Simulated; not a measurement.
# Single-point calculation, with input and output: Al₈Ga₂₄N₃₂O (part 2 of 2)

Al₈Ga₂₄N₃₂O (defect cell, 65 atoms in the cell); DFT PBE, scalar-relativistic, plane waves, PAW, spin-polarised; cutoff 420 eV, 2×2×1 k-mesh, Gaussian smearing of 0.05 eV, collinear spins. The structure derives from a Materials Project entry.

Log, continued:
```
--- Forces (eV/Å), atoms counted from 1 ---
  atom   1  Al     0.00087555    -0.00160942     0.00354966
  atom   2  Al    -0.00705741    -0.00744690     0.00734070
  atom   3  Al     0.01077033     0.00066825     0.00645789
  atom   4  Al     0.02281874     0.02070905    -0.00613623
  atom   5  Al     0.00652558     0.00048808    -0.00399133
  atom   6  Al    -0.00503854    -0.00667658     0.00057940
  atom   7  Al     0.00012312     0.00049032     0.00146415
  atom   8  Al    -0.00070289    -0.00557886     0.00219121
  atom   9  Ga     0.00666126    -0.00305596    -0.00096332
  atom  10  Ga    -0.00559044     0.00789563     0.00463665
  atom  11  Ga    -0.00067363     0.00071547     0.00907925
  atom  12  Ga     0.00082294    -0.00429499    -0.00180477
  atom  13  Ga    -0.00525150     0.00167434     0.00030323
  atom  14  Ga    -0.00292680    -0.00277141     0.00189991
  atom  15  Ga    -0.00003836     0.00158602     0.00006945
  atom  16  Ga    -0.00441422    -0.00530395     0.00030259
  atom  17  Ga     0.00058855     0.00153705    -0.00741967
  atom  18  Ga    -0.00103983     0.00356757     0.00308204
  atom  19  Ga     0.00191794    -0.00349454    -0.00870218
  atom  20  Ga    -0.00111530     0.00141242     0.00451028
  atom  21  Ga     0.00020891     0.00072738     0.00268085
  atom  22  Ga    -0.00516257     0.00046208    -0.00435535
  atom  23  Ga    -0.00335360    -0.00339482    -0.00183218
  atom  24  Ga    -0.00338782     0.00069205    -0.00167915
  atom  25  Ga     0.00109651     0.00112607    -0.00216749
  atom  26  Ga    -0.00280169     0.01304644     0.03449561
  atom  27  Ga     0.00328318    -0.00156376     0.00298793
  atom  28  Ga     0.00300210     0.00030938     0.00293005
  atom  29  Ga    -0.00081420    -0.00492474     0.00012548
  atom  30  Ga     0.00113295    -0.00384962    -0.00044831
  atom  31  Ga    -0.00777771     0.00154511    -0.00607284
  atom  32  Ga     0.00219765     0.00060214     0.00158405
  atom  33  N      0.00160270    -0.00672471    -0.00873849
  atom  34  N      0.00823697     0.00318790    -0.00589534
  atom  35  N      0.00752033    -0.00262550     0.00258867
  atom  36  N     -0.01204841    -0.00214874     0.00346265
  atom  37  N      0.00028016     0.00275052     0.00326864
  atom  38  N      0.00094145    -0.00107399    -0.00675152
  atom  39  N     -0.00217097    -0.00302245    -0.00256502
  atom  40  N      0.00833187     0.00344049    -0.00237863
  atom  41  N      0.00324391    -0.00477065     0.00436046
  atom  42  N      0.00345996     0.00217499    -0.00438398
  atom  43  N      0.00059234    -0.00114091     0.00750947
  atom  44  N     -0.00147755     0.00300154    -0.01211095
  atom  45  N     -0.00433224    -0.00164349     0.00114367
  atom  46  N     -0.00631023     0.00449625    -0.00202753
  atom  47  N     -0.00185999    -0.00072195     0.00225895
  atom  48  N      0.00385823     0.00409336    -0.00096826
  atom  49  N     -0.00190085     0.00125284     0.00450683
  atom  50  N     -0.01257799    -0.01817847     0.01158349
  atom  51  N     -0.00148879     0.00145622     0.00041794
  atom  52  N      0.00542519     0.00817486     0.00569519
  atom  53  N      0.00787048    -0.00456946     0.00602463
  atom  54  N     -0.00078704     0.00700911    -0.00190630
  atom  55  N      0.00052531     0.00297588     0.00186394
  atom  56  N     -0.00166152     0.00351486     0.00052009
  atom  57  N     -0.01520904     0.00994354    -0.00415667
  atom  58  N     -0.00258083    -0.00416911    -0.00441752
  atom  59  N      0.00175882    -0.00162816     0.00069652
  atom  60  N     -0.00786489     0.00089964     0.00274290
  atom  61  N      0.00126839     0.00275081    -0.00163191
  atom  62  N      0.00510269     0.00257926    -0.00102117
  atom  63  N      0.00282607     0.00550081     0.00258828
  atom  64  N      0.00221094    -0.00017707     0.00143846
  atom  65  O      0.00232981    -0.02189386    -0.04842112
  max |Σ_I F_I| component: 6.05e-6 eV/Å
--- Band table (eV; the first three rows and the last of 8) ---
  k-point 0 ↑: bands = ["-9.5809", "-6.5514", "-6.0648", "-6.0219", "-5.8568", "-5.8337", "-5.7827", "-5.7518", "-5.7360", "-5.7220", ... 64 levels left out ..., "-3.9494", "-3.9451", "-3.9443", "-3.9399", "-3.9368", "-3.9332", "-3.9310", "-3.9271", "-3.9214", "-3.9179", "-3.9150", "-3.9140", "-3.9095", "-3.9021", "-3.9016", "-3.8982", "-3.8945", "-3.8932", "-3.8893", "-3.8830", "-3.8817", "-3.8751", "-3.8709", "-3.8699", "-3.8669", "-3.8612", "-3.8592", "-3.8522", "-3.8467",
      "-3.8453", "-3.8410", "-3.8370", "-3.8326", "-3.8254", "-3.8228", "-3.8204", "-3.8185", "-3.8160", "-3.8136", "-3.8056", "-3.8026", "-3.7928", "-3.7902", "-3.7818", "-3.7685", "-3.7590", "-3.7343", "-3.7297", "-3.7126", "-3.7036", "-3.6167", "-3.5591", "-3.5413", "-3.4811", "-3.4191", "-3.4106", "-3.2949", "-3.1962", "-3.0498", "-3.0351", "-2.9448", "-2.9246", "-2.8840", "-2.7858", "-2.7741", "-2.6832", "-2.6634", "-2.6465", "-2.6238",
      "-2.5937", "-2.4791", "-2.4441", "-2.4333", "-2.3958", "-2.2947", "-2.2351", "-2.1549", "-2.1520", "-2.0833", "2.4379", "2.8151", "2.8614", "2.9038", "3.0043", "3.1020", "3.2489", "3.2818", "3.3091", "3.4015", "3.4742", "3.5659", "3.6020", "3.7157", "3.7856", "3.8474", "3.9317", "4.0532", "4.0786", "4.1195", "4.3349", "4.4107", "4.4762", "4.5539", "4.6195", "4.6734", "4.7745", "4.8742", "4.8840", "4.9696",
      "5.0138", "5.1412", "5.2496", "5.3028", "5.4214", "5.5060", "5.6776", "5.8084", "5.8152", "5.8417", "5.8936", "5.9662", "6.0945", "6.1432", "6.1904", "6.2639", "6.3828", "6.4049", "6.4715", "6.4928", "6.6105", "6.6409", "6.6689", "6.7322", "6.7919", "6.8285", "6.8384", "7.0070", "7.0178", "7.0776", "7.1225", "7.1861", "7.2334", "7.2547", "7.3777", "7.4409", "7.4655", "7.5384", "7.5733", "7.6095",
      "7.6437", "7.6846", "7.7543", "7.7678", "7.7902", "7.8436", "7.9156", "7.9655", "8.0517", "8.0948", "8.1053", "8.1325", "8.1798", "8.2018", "8.2354", "8.2569", "8.3308", "8.3443", "8.3470", "8.3929", "8.4526", "8.4977", "8.5277", "8.7088", "8.9540", "9.1574", "9.1816", "9.2621", "9.6335", "11.6909", "13.9070", "14.0500", "14.0770", "14.1254", "14.3861", "14.3996", "14.5063", "14.5677", "14.6027", "14.6667",
      "14.7452", "14.7568", "14.8103", "14.9195", "14.9546", "14.9878", "15.0441", "15.1103", "15.1507", "15.2421", "15.3043"]
  k-point 1 ↑: bands = ["-9.5795", "-6.3198", "-6.2496", "-6.0554", "-5.9630", "-5.8278", "-5.7925", "-5.7500", "-5.7436", "-5.7301", ... 64 levels left out ..., "-3.9519", "-3.9493", "-3.9439", "-3.9371", "-3.9347", "-3.9308", "-3.9295", "-3.9259", "-3.9230", "-3.9207", "-3.9143", "-3.9141", "-3.9108", "-3.9069", "-3.9016", "-3.8999", "-3.8956", "-3.8863", "-3.8836", "-3.8799", "-3.8759", "-3.8738", "-3.8712", "-3.8705", "-3.8682", "-3.8652", "-3.8609", "-3.8552", "-3.8489",
      "-3.8451", "-3.8398", "-3.8355", "-3.8341", "-3.8339", "-3.8268", "-3.8232", "-3.8176", "-3.8148", "-3.8065", "-3.8046", "-3.8011", "-3.7988", "-3.7958", "-3.7881", "-3.7849", "-3.7800", "-3.7731", "-3.7414", "-3.7255", "-3.7176", "-3.7037", "-3.4841", "-3.4664", "-3.4226", "-3.3661", "-3.3429", "-3.3231", "-3.2840", "-3.1787", "-3.0738", "-2.9824", "-2.8485", "-2.8152", "-2.8023", "-2.7569", "-2.7260", "-2.7026", "-2.6440", "-2.6219",
      "-2.5949", "-2.5078", "-2.3767", "-2.2855", "-2.2685", "-2.2623", "-2.2194", "-2.1875", "-2.0932", "-2.0751", "2.6883", "2.7711", "2.9341", "2.9879", "3.0657", "3.1385", "3.2060", "3.2272", "3.2921", "3.3277", "3.3575", "3.4245", "3.4927", "3.5463", "3.5786", "3.6646", "3.7189", "3.7794", "4.0368", "4.1089", "4.2100", "4.3713", "4.4032", "4.4516", "4.4840", "4.5326", "4.6563", "4.7204", "4.9346", "5.0147",
      "5.0838", "5.2461", "5.2770", "5.3716", "5.5144", "5.5362", "5.7169", "5.8836", "6.0150", "6.0596", "6.1042", "6.1727", "6.2311", "6.2516", "6.3469", "6.3900", "6.4723", "6.5759", "6.6074", "6.6753", "6.7529", "6.7811", "6.8115", "6.8352", "6.9432", "6.9541", "7.0595", "7.1061", "7.1351", "7.1983", "7.2115", "7.2293", "7.2644", "7.2709", "7.3059", "7.3165", "7.3465", "7.4867", "7.5243", "7.5978",
      "7.6475", "7.6610", "7.7201", "7.7972", "7.8236", "7.8630", "7.8668", "7.8916", "7.9355", "7.9427", "7.9740", "7.9835", "7.9945", "8.0359", "8.0579", "8.1182", "8.2173", "8.2551", "8.2710", "8.3098", "8.4247", "8.5588", "8.6812", "8.7941", "8.8191", "8.8577", "8.9616", "9.1812", "9.6073", "13.2376", "13.3092", "14.0948", "14.1372", "14.1934", "14.2063", "14.3300", "14.3720", "14.4480", "14.4777", "14.6863",
      "14.7255", "14.7549", "14.7598", "14.8221", "14.8401", "14.9039", "15.0554", "15.1479", "15.1712", "15.1946", "15.2881"]
  k-point 2 ↑: bands = ["-9.5789", "-6.3439", "-6.2339", "-6.0705", "-5.9457", "-5.8156", "-5.7889", "-5.7563", "-5.7514", "-5.7234", ... 64 levels left out ..., "-3.9549", "-3.9491", "-3.9477", "-3.9436", "-3.9370", "-3.9308", "-3.9299", "-3.9252", "-3.9178", "-3.9151", "-3.9137", "-3.9095", "-3.9068", "-3.9004", "-3.8974", "-3.8931", "-3.8918", "-3.8856", "-3.8851", "-3.8824", "-3.8799", "-3.8753", "-3.8727", "-3.8695", "-3.8694", "-3.8636", "-3.8604", "-3.8534", "-3.8510",
      "-3.8477", "-3.8457", "-3.8429", "-3.8416", "-3.8392", "-3.8318", "-3.8244", "-3.8202", "-3.8163", "-3.8122", "-3.8113", "-3.8024", "-3.7994", "-3.7945", "-3.7901", "-3.7847", "-3.7775", "-3.7692", "-3.7392", "-3.7279", "-3.7140", "-3.7004", "-3.4577", "-3.4483", "-3.3893", "-3.3446", "-3.3135", "-3.2981", "-3.2894", "-3.1600", "-3.1025", "-3.0431", "-2.8902", "-2.8526", "-2.8172", "-2.7772", "-2.7460", "-2.7289", "-2.6186", "-2.6069",
      "-2.5807", "-2.4898", "-2.3512", "-2.3363", "-2.2831", "-2.2495", "-2.2036", "-2.1685", "-2.1156", "-2.0336", "2.5998", "2.6506", "2.9367", "2.9917", "3.0800", "3.0919", "3.2275", "3.2381", "3.2844", "3.3320", "3.3671", "3.4549", "3.4996", "3.5750", "3.6258", "3.7222", "3.8159", "3.8598", "4.1091", "4.1960", "4.2654", "4.3278", "4.4140", "4.4771", "4.5054", "4.5195", "4.5815", "4.7118", "4.7564", "4.9265",
      "5.1182", "5.2373", "5.3214", "5.3606", "5.4014", "5.5327", "5.7383", "5.8564", "5.9488", "6.0675", "6.1537", "6.2076", "6.2532", "6.2893", "6.3445", "6.4094", "6.4279", "6.4734", "6.5846", "6.6503", "6.7534", "6.7851", "6.8148", "6.8304", "6.9316", "7.0127", "7.0554", "7.1096", "7.1525", "7.1663", "7.2112", "7.2413", "7.2681", "7.2843", "7.2911", "7.3228", "7.3439", "7.4319", "7.5239", "7.5412",
      "7.6808", "7.7074", "7.7372", "7.8236", "7.8445", "7.8720", "7.8843", "7.8955", "7.9321", "7.9460", "7.9555", "7.9871", "8.0036", "8.0488", "8.0682", "8.1182", "8.1731", "8.2228", "8.2787", "8.3293", "8.4993", "8.5437", "8.6901", "8.7895", "8.8293", "8.8885", "9.0016", "9.0916", "9.6190", "13.2321", "13.2882", "13.9934", "14.0830", "14.1254", "14.1906", "14.3274", "14.4476", "14.4908", "14.5781", "14.6717",
      "14.7571", "14.7704", "14.7984", "14.9461", "14.9830", "15.0284", "15.0542", "15.1379", "15.1735", "15.2585", "15.3179"]
  k-point 3 ↓: bands = ["-9.5697", "-6.1517", "-6.1059", "-6.0786", "-6.0472", "-5.9662", "-5.8607", "-5.8320", "-5.7738", "-5.7295", ... 64 levels left out ..., "-3.9437", "-3.9434", "-3.9400", "-3.9344", "-3.9320", "-3.9294", "-3.9279", "-3.9193", "-3.9191", "-3.9173", "-3.9108", "-3.9093", "-3.9058", "-3.9012", "-3.8970", "-3.8939", "-3.8875", "-3.8863", "-3.8827", "-3.8813", "-3.8782", "-3.8730", "-3.8719", "-3.8686", "-3.8656", "-3.8606", "-3.8559", "-3.8535", "-3.8480",
      "-3.8449", "-3.8421", "-3.8376", "-3.8347", "-3.8307", "-3.8270", "-3.8235", "-3.8218", "-3.8192", "-3.8166", "-3.8149", "-3.8105", "-3.8029", "-3.7973", "-3.7886", "-3.7871", "-3.7792", "-3.7785", "-3.7643", "-3.7375", "-3.7254", "-3.7120", "-3.6994", "-3.6825", "-3.5471", "-3.4345", "-3.4183", "-3.3905", "-3.1698", "-3.0733", "-2.9636", "-2.9131", "-2.8733", "-2.8245", "-2.6762", "-2.6523", "-2.6479", "-2.6178", "-2.5470", "-2.5228",
      "-2.4905", "-2.4640", "-2.4375", "-2.3918", "-2.3565", "-2.2663", "-2.1675", "-2.1298", "-2.1091", "-2.0459", "2.3486", "2.5451", "2.6377", "2.7414", "2.8969", "3.0134", "3.0410", "3.2394", "3.2917", "3.3441", "3.4280", "3.5018", "3.5593", "3.6244", "3.6779", "3.7344", "3.7667", "3.8744", "4.0267", "4.0557", "4.1099", "4.3889", "4.5504", "4.6203", "4.6591", "4.7482", "4.9087", "4.9903", "4.9995", "5.0646",
      "5.1806", "5.2600", "5.3952", "5.4372", "5.4502", "5.6376", "5.6800", "5.7691", "5.8000", "5.8762", "6.0015", "6.0398", "6.1902", "6.2224", "6.2616", "6.3828", "6.4184", "6.5113", "6.5741", "6.6227", "6.6838", "6.7308", "6.7957", "6.8443", "6.8960", "6.9636", "7.0733", "7.1346", "7.2017", "7.2253", "7.2851", "7.3191", "7.3280", "7.3447", "7.3534", "7.3882", "7.4011", "7.4271", "7.4303", "7.4516",
      "7.4894", "7.5049", "7.5506", "7.5516", "7.5882", "7.6200", "7.6840", "7.7002", "7.8147", "7.8821", "8.1276", "8.1711", "8.2633", "8.3217", "8.3515", "8.4095", "8.4324", "8.4448", "8.5050", "8.5378", "8.5490", "8.5840", "8.6163", "8.8212", "8.8408", "8.8702", "8.9890", "9.2133", "9.4953", "13.6875", "13.7180", "13.8319", "13.8418", "13.8591", "13.8995", "13.9061", "14.0222", "14.0590", "14.1798", "14.2626",
      "14.3658", "14.4428", "14.4605", "14.6862", "14.7620", "14.9459", "14.9810", "15.0217", "15.3041", "15.4463", "15.6052"]
--- Löwdin populations: 65 sites ---
  site symbol       q [e]    m [muB]
     0     Al      1.8679    -0.0009
     1     Al      1.8786    -0.0005
     2     Al      1.8793     0.0000
     3     Al      1.8599     0.0022
     4     Al      1.8713     0.0003
     5     Al      1.8787     0.0003
     6     Al      1.8734     0.0000
     7     Al      1.8754     0.0001
     8     Ga     12.2253     0.0136
     9     Ga     12.2211     0.0039
    10     Ga     12.2278    -0.0009
    11     Ga     12.2295    -0.0097
    12     Ga     12.2270    -0.0001
    13     Ga     12.2275    -0.0007
    14     Ga     12.2273    -0.0000
    15     Ga     12.2351     0.0020
    16     Ga     12.2263    -0.0051
    17     Ga     12.2318     0.0015
    18     Ga     12.2315    -0.0013
    19     Ga     12.2343     0.0009
    20     Ga     12.2347    -0.0004
    21     Ga     12.2362    -0.0007
    22     Ga     12.2352     0.0001
    23     Ga     12.2324    -0.0002
    24     Ga     12.2299     0.0011
    25     Ga     12.1914     0.0022
    26     Ga     12.2336    -0.0000
    27     Ga     12.1976    -0.0025
    28     Ga     12.2345     0.0004
    29     Ga     12.2299    -0.0003
    30     Ga     12.2299    -0.0017
    31     Ga     12.2297    -0.0002
    32      N      5.7952     0.0244
    33      N      5.8091    -0.0173
    34      N      5.7783     0.1614
    35      N      5.7999    -0.0180
    36      N      5.8076    -0.0002
    37      N      5.8115     0.0069
    38      N      5.8130     0.0015
    39      N      5.8144     0.0064
    40      N      5.8837    -0.0040
    41      N      5.8825    -0.0060
    42      N      5.8810     0.0042
    43      N      5.7709    -0.3493
    44      N      5.8809     0.0069
    45      N      5.8663     0.0617
    46      N      5.8818     0.0009
    47      N      5.8843     0.0031
    48      N      5.7394     0.0089
    49      N      5.7218     0.0324
    50      N      5.7391     0.0122
    51      N      5.6974    -0.1256
    52      N      5.7427    -0.0008
    53      N      5.7393    -0.0042
    54      N      5.7413    -0.0015
    55      N      5.7397     0.0064
    56      N      5.7310     0.1829
    57      N      5.8046    -0.0421
    58      N      5.8076     0.0204
    59      N      5.8153    -0.0043
    60      N      5.8161     0.0003
    61      N      5.8156     0.0099
    62      N      5.8149    -0.0006
    63      N      5.8139     0.0042
    64      O      6.4838     0.0158
  spilling = 0.002853 (of n_electrons = 502.000000)
--- Band densities, each state counted as filled ---
  window                                       electrons  max residual (eV)  cut levels
  e_range: [-0.7, -0.09]             5.000000 + 5.250000             3.4e-6           0
  e_range: [0.09, 0.7]               1.000000 + 1.000000             2.5e-6           0
  e_range: [0.07, 0.27]              1.000000 + 1.000000             2.5e-6           0
```

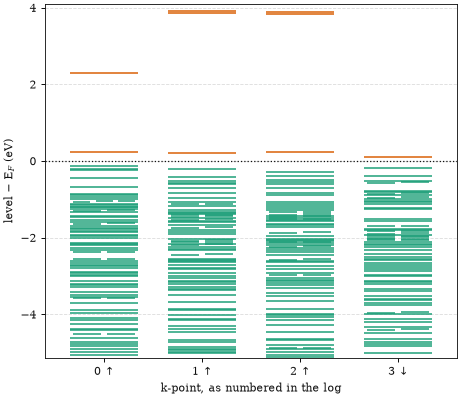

Fig. 1: Kohn–Sham levels near the Fermi level (dotted) at the few k-points that the log prints; levels within 0.02 eV of each other stand side by side. Among these points the highest filled and lowest empty levels are 0.23 eV apart; the gap on the full mesh, 0.20 eV, has an edge at a point that isn't printed.

The run behind this (65 atoms in its input, 3 SCF iterations) took 1.9 min (wall time) on 8 threads of Arm Neoverse V2, with a peak memory of 8.4 GiB. The command was `dft run input.yaml --threads 8 --pin off --max-ram 16384MiB --backend cpu --events-out ev --progress --plain --runs-dir out`. The host was shared, so the time is rough. The program was a development build.
